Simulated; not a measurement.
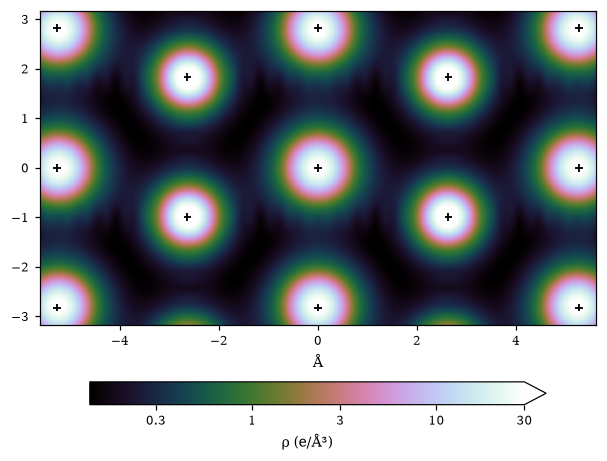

The valence electron density on a plane through atoms (crosses mark nuclei in the plane).

All numbers below come from Kohn-Sham DFT of a periodic cell, LDA, built-in PAW.

Candidates:
A. Hf, a = 3.61 Å, b = 3.61 Å, c = 3.61 Å, α = 90.00°, β = 90.00°, γ = 90.00°. Space group Im-3m; computed pressure about −13 GPa in this cell.
B. GaAs, a = 2.68 Å, b = 5.27 Å, c = 2.82 Å, α = 90.00°, β = 90.00°, γ = 90.00°. Space group Pmm2; a cell that goes back to a database of computed crystals (as listed there, or changed since), not necessarily the ambient phase; computed pressure about −5 GPa in this cell.

Which candidate gave the map?

Candidate B: GaAs on the (100) plane of the conventional cell, which holds As and Ga. Ga–As (2.82 Å): ρ is about 0.25 e/Å³ halfway. Ga–Ga (2.82 Å): ρ at the midpoint is about 0.19 e/Å³.

Run times: of two timed runs behind this (LDA band structure), the shorter needed 0.9 s of wall time and the longer 5.7 s, on 2 threads of AMD EPYC 9R45 (Zen 5) or Intel Xeon Platinum 8488C (Sapphire Rapids). The hosts were shared with other jobs. The program was a development build.
